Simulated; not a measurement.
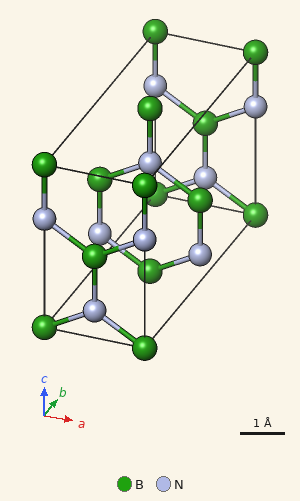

Lattice vibrations of crystalline BN, at the zone centre. The picture is a ball-and-stick view of the conventional cell (4 times the calculation's cell), seen from a free direction. Lengths and directions refer to the drawn axes.

All numbers below come from DFT PBE+D3(BJ), scalar-relativistic, plane waves, PAW.

The input:
```yaml
crystal:
  lattice:
    - [0.0, 3.3364789381, 2.1688078532]
    - [1.2538423048, 0.0, 2.1688078532]
    - [1.2538423048, 3.3364789381, 0.0]
  atoms:
    - { symbol: B, position: [0.0001075953, 0.0001075953, 0.9998924047] }
    - { symbol: "N", position: [0.6665923947, 0.6665923947, 0.3334076053] }
basis:
  ecutwfc: 420
kpoints:
  mp_grid: { grid: [12, 12, 12] }
hamiltonian:
  xc: pbe
  dispersion: d3bj
scf:
  occupations: { method: fixed }
output:
  eigenvalues: true
phonons:
  method: dfpt
  dielectric: true
  rigid_motions: translations
  eigenvectors: true
```

Run as
```bash
dft run input.yaml --threads 1 --pin off --max-ram 3072MiB --backend cpu --events-out ev --progress --plain --runs-dir out
```

Frequencies are those without the non-analytic (LO–TO) term.

List the optical modes.

The calculation's cell holds 2 atoms, so there are 3 optical modes, in 2 levels when close ones are counted together. No level is unstable.

```tsv
level	symmetry	frequency (cm⁻¹)	activity
1	B₂	751	infrared- and Raman-active
2	two close modes	1356	not assigned
```

The displacement patterns (one member of each degenerate set):

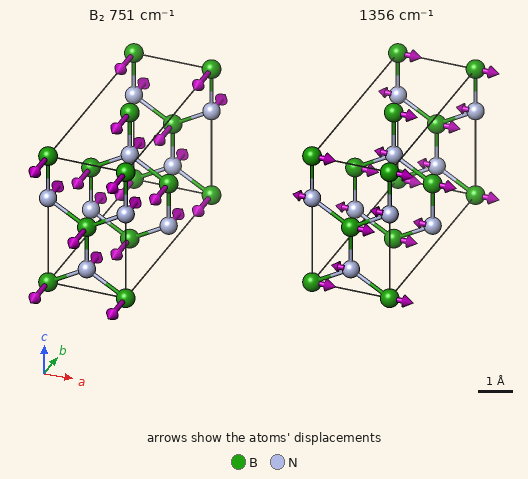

Time and hardware: the PBE+D3(BJ) phonon run behind this needed 1.8 min of wall time on one thread of Intel Xeon Platinum 8259CL (Skylake/Cascade Lake), with a peak memory of 0.75 GiB. The host was shared, so the time is rough. The program was a development build.
